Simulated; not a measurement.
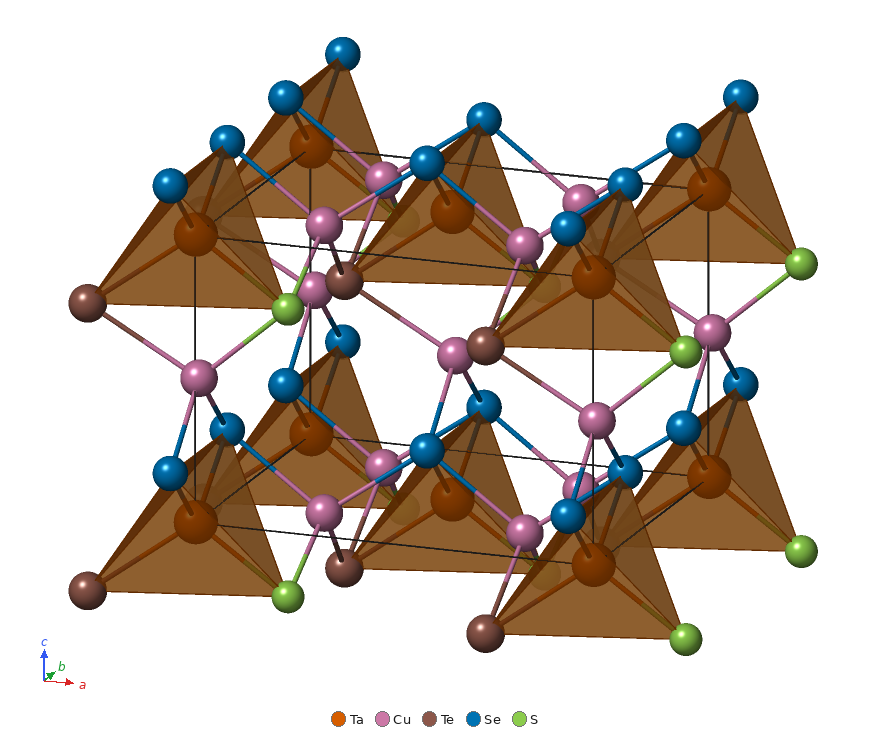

We look at a polyhedral model of the crystal slightly off an axis. Thin lines show the conventional unit cell, with boundary atoms drawn in all their periodic places. A few atoms beyond the faces are included.

TaCu$_{3}$TeSe$_{2}$S, space group Cm (No. 8), a = 8.033 Å, b = 8.074 Å, c = 5.713 Å, α = 90.00°, β = 92.47°, γ = 90.00°. The structure was taken from a structure listed in the Materials Project. Earlier steps of the study, as a rule a relaxation of our own, may have changed the cell and positions, so they can lie some per cent off the listed ones. An electronic-structure calculation with the program was run on it.

This one geometry was computed with an electronic-structure code (DFT, plane waves, PAW) at five levels of theory: PBE with spin-orbit coupling, PBE0, r2SCAN, PBE and HSE06. It was relaxed beforehand with r2SCAN.

Which level gives the highest pressure at this volume, and what does that say about its equilibrium volume?

Answer. Highest: PBE with spin-orbit coupling (1.9 GPa) and PBE (1.9 GPa), which points to the largest equilibrium volume. Lowest, with the smallest volume: r2SCAN (0.0 GPa). Levels within 0.5 GPa of each other can't be told apart.

How does the band gap change with the level of theory?

Answer. PBE with spin-orbit coupling: a gap of 1.37 eV, indirect; PBE: a gap of 1.44 eV, indirect; r2SCAN: a gap of 1.60 eV, indirect; HSE06: a gap of 2.20 eV, indirect; PBE0: a gap of 2.89 eV, indirect.

Collect the results in a table.

Answer.
| level | cutoff (eV) | k-mesh of the run's cell | gap (eV) | pressure (GPa) |
| --- | --- | --- | --- | --- |
| PBE with spin-orbit coupling | 420 | 4×4×4 | 1.37 | 1.9 |
| PBE0 | 420 | 4×4×4 | 2.89 | 0.8 |
| r2SCAN | 500 | 4×4×4 | 1.60 | 0.0 |
| PBE | 420 | 4×4×4 | 1.44 | 1.9 |
| HSE06 | 420 | 4×4×4 | 2.20 | 0.9 |

Gaps are taken on the k-mesh, the band path or extra points of each run.

Timing: 5 timed runs behind this (inputs of 8 atoms) took 30 s to 8.8 min of wall time each (median 3 min), on 4 threads of Arm Neoverse V1. Of these: PBE band structure, 30 s; r2SCAN single point, 38 s; PBE0 single point, 8.6 min; HSE06 single point, 8.8 min. Launch command: `dft run input.yaml --threads 4 --pin off --max-ram 5529MiB --backend cpu --events-out ev --progress --plain --runs-dir out`. Each time covers all that its run computed. The hosts were shared, and the program was a development build.
